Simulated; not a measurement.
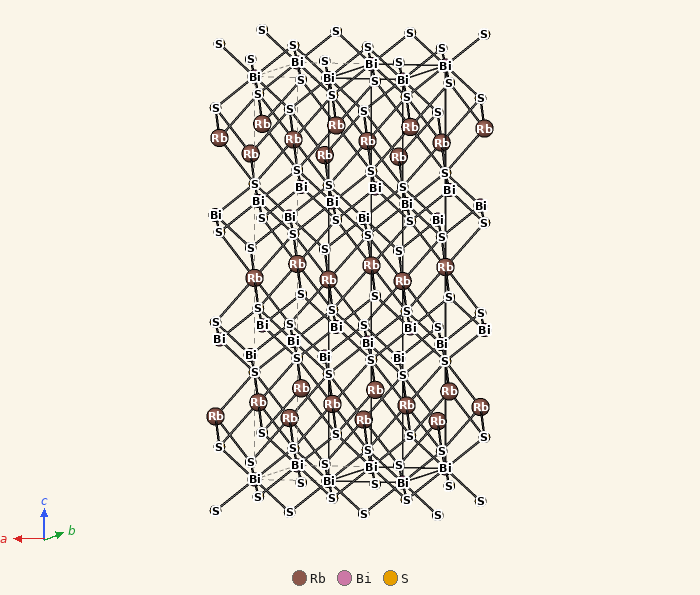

RbBiS2 (space group R-3m, No. 166). Coordinates: the input geometry of an electronic-structure calculation (not necessarily at equilibrium).

Bonds are taken as Bi–S below 3.2 Å and Rb–S below 3.7 Å. Atoms with one bond or none are removed and atoms with two bonds are replaced by edges, until no such atom is left.

### What kind of net remains, and which atoms are its nodes?

A uninodal 6-connected, three-periodic net: Rb, Bi and S are 6-connected nodes.

### Which named net is it?

It is the pcu net, known from NaCl, ReO3 and the B-X framework of perovskite.

### Is the net interpenetrated?

It is a single net, without interpenetration.

### Give the first four terms of the coordination sequence (nodes one, two, three … edges away).

Rb, Bi and S: 6, 18, 38, 66.

### Give the point symbol of each node (shortest cycle at each angle).

Rb, Bi and S: 4^12.6^3.

The simplified net, drawn on the atoms' positions. Nodes are coloured by element. Short stubs are edges that leave the cut-out.

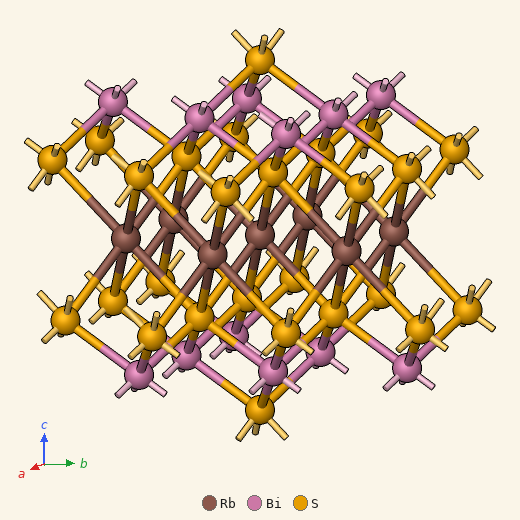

Timing: a run of the PBE single point behind this (4 atoms in its input) needed 13 s of wall time on 2 threads (processor not recorded). The program was a development build.
